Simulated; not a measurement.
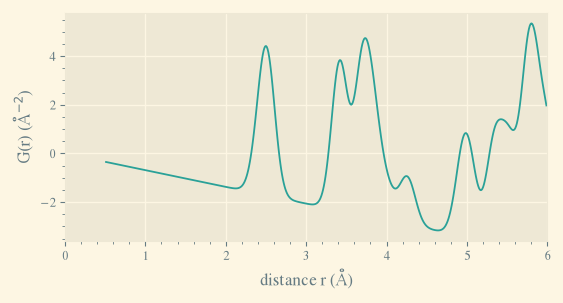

Computed neutron G(r), with each pair weighted by the product of the tabulated coherent neutron scattering lengths (natural isotope mix where the element has one) and a uniform peak width σ = 0.10 Å. There is no Q-range truncation.

Candidate structures:

A. 
```cif
data_structure
_symmetry_space_group_name_H-M 'P6_3/mmc'
_symmetry_Int_Tables_number 194
_cell_length_a 5.7142
_cell_length_b 5.7142
_cell_length_c 6.3508
_cell_angle_alpha 90.000
_cell_angle_beta 90.000
_cell_angle_gamma 120.000
_cell_volume 179.58
loop_
_atom_site_label
_atom_site_type_symbol
_atom_site_symmetry_multiplicity
_atom_site_Wyckoff_symbol
_atom_site_fract_x
_atom_site_fract_y
_atom_site_fract_z
_atom_site_occupancy
F1 F 4 f 0.33333 0.66667 0.48530 1
F2 F 6 h 0.16810 0.33620 0.75000 1
As1 As 2 d 0.33333 0.66667 0.75000 1
```

B. 
```cif
data_structure
_symmetry_space_group_name_H-M 'P 1'
_symmetry_Int_Tables_number 1
_cell_length_a 6.0309
_cell_length_b 6.0309
_cell_length_c 6.0309
_cell_angle_alpha 90.000
_cell_angle_beta 90.000
_cell_angle_gamma 90.000
_cell_volume 219.35
loop_
_atom_site_label
_atom_site_type_symbol
_atom_site_fract_x
_atom_site_fract_y
_atom_site_fract_z
_atom_site_occupancy
Si1 Si 0.00000 0.00000 0.00000 1
Si2 Si 0.50000 0.00000 0.50000 1
Si3 Si 0.50000 0.50000 0.00000 1
Si4 Si 0.00000 0.50000 0.50000 1
As1 As 0.38420 0.38420 0.38420 1
As2 As 0.11580 0.61580 0.88420 1
As3 As 0.88420 0.11580 0.61580 1
As4 As 0.61580 0.88420 0.11580 1
As5 As 0.61580 0.61580 0.61580 1
As6 As 0.88420 0.38420 0.11580 1
As7 As 0.11580 0.88420 0.38420 1
As8 As 0.38420 0.11580 0.88420 1
```

All cells are a calculation's input based on an entry of the Crystallography Open Database (the cell may be rescaled by a few per cent).

**From which structure was the curve computed?**

Candidate B, SiAs2, Pa-3 (first clear peaks at 2.50 Å (Si–As, As–As) and 3.42 Å (As–As)). A would give first clear peaks at 1.65 Å (F–As) and 2.35 Å (F–F).

Run times: of two timed runs behind this (inputs of 12 atoms), the shorter took 2.9 min of wall time and the longer 7.2 min, on 2 threads of Arm Neoverse V1. Launch command: `dft run input.yaml --threads 2 --pin off --max-ram 2560MiB --backend cpu --events-out ev --progress --plain --runs-dir out`. The hosts were shared, so the times are rough. The program was a development build.
